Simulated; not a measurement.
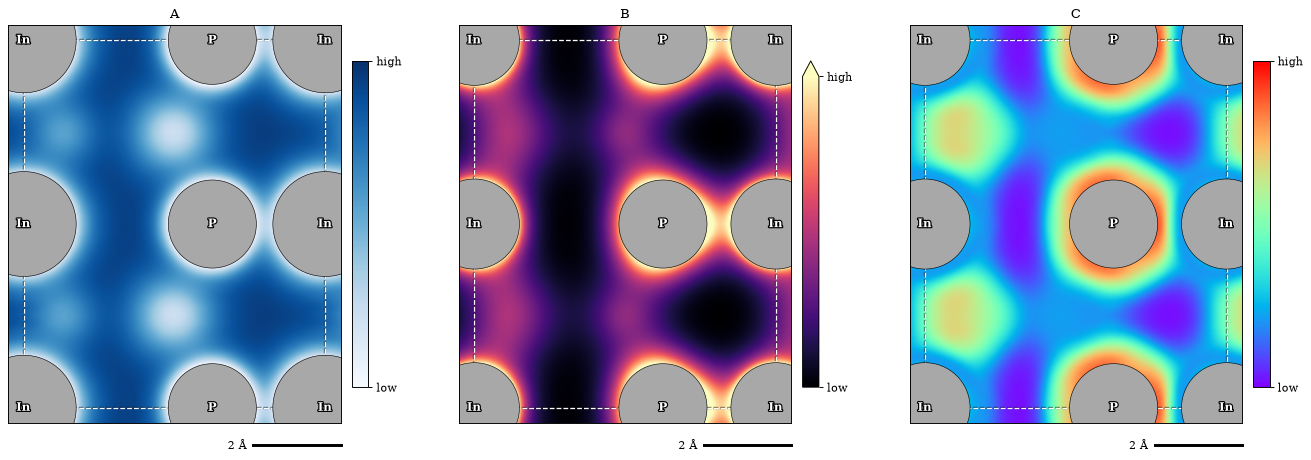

InP: 3 fields on the (010) plane of the calculation cell, with unlabelled colour scales. Grey discs cover the atomic cores.

Space group P6₃mc; a cell that goes back to a database of computed crystals (as listed there, or changed since), not necessarily the ambient phase.

The calculation used DFT PBE, scalar-relativistic, plane waves, PAW.

Which field does each panel show? The fields are: electron localisation function, electrostatic potential energy of an electron and valence pseudo-density.

Panel A: electrostatic potential energy of an electron (low next to the atoms, rising into the space between them). Panel B: valence pseudo-density. Panel C: electron localisation function. From the grid: In–P (2.59 Å): ρ is about 0.42 e/Å³ halfway; the ELF peaks at about 0.90 in the valence shell of P, 0.7 Å from its nucleus, and is about 0.55 at the midpoint.

Cost: a run of the PBE single point behind this (16 atoms in its input) took 15 s of wall time on 4 threads of Intel Xeon at 2.5 GHz (Skylake/Cascade Lake), with a peak memory of 1.1 GiB. The host was shared with other jobs. The program was a development build.
